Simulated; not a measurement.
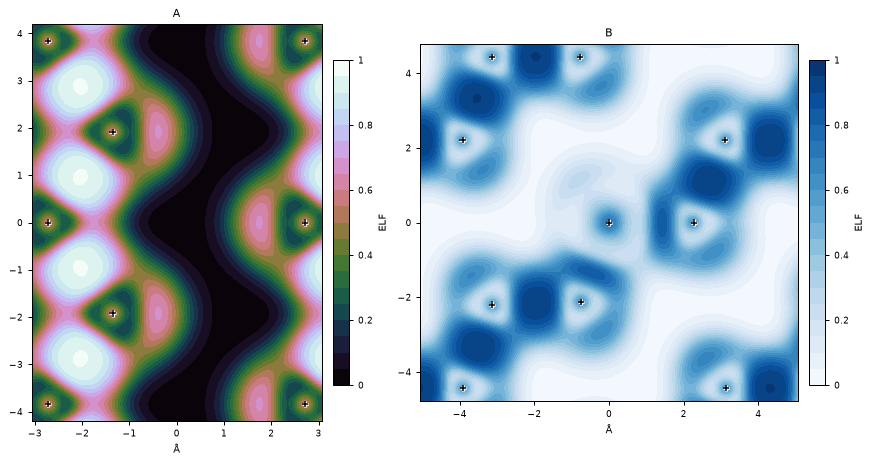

The electron localisation function of 2 systems, each on a plane through atoms (crosses mark nuclei in the plane).

All numbers below come from DFT PBEsol, scalar-relativistic, plane waves, PAW.

System 1: Si, the (110) plane of the conventional cell. Space group Fd-3m; a cell that goes back to a database of computed crystals (as listed there, or changed since), not necessarily the ambient phase.

```
Si
1.0
     5.43383    0.00000    0.00000
     0.00000    5.43383    0.00000
     0.00000    0.00000    5.43383
Si
8
Direct
  0.75000 0.25000 0.25000
  0.25000 0.75000 0.25000
  0.25000 0.25000 0.75000
  0.75000 0.75000 0.75000
  0.50000 0.00000 0.00000
  0.00000 0.50000 0.00000
  0.00000 0.00000 0.50000
  0.50000 0.50000 0.50000
```

System 2: Si₃₁Ni (cell charge +1, with a compensating background) (cell with a defect), the (101̄) plane of the calculation cell. Spin-polarised.

> Which map belongs to which system?

Panel A is system 1, Si: the plane holds Si. Si–Si (2.35 Å): the ELF peaks at about 0.95 between the atoms; localised, covalent bonding. Panel B is system 2, Si₃₁Ni: the plane holds Ni and Si. Si–Ni (2.27 Å): the ELF peaks at about 0.85 in the valence shell of Si, 0.8 Å from its nucleus, and is about 0.60 at the midpoint.

Wall time of the runs: PBEsol cell relaxation (2 atoms), 1.1 s; PBEsol relaxation (32 atoms), 99 s. They ran on 4 threads of Arm Neoverse V2. Launch command: `dft run input.yaml --threads 4 --pin off --max-ram 6144MiB --backend cpu --events-out ev --progress --plain --runs-dir out`. The times give a sense of scale, and aren't a controlled comparison. The hosts were shared with other jobs. The program was a development build.
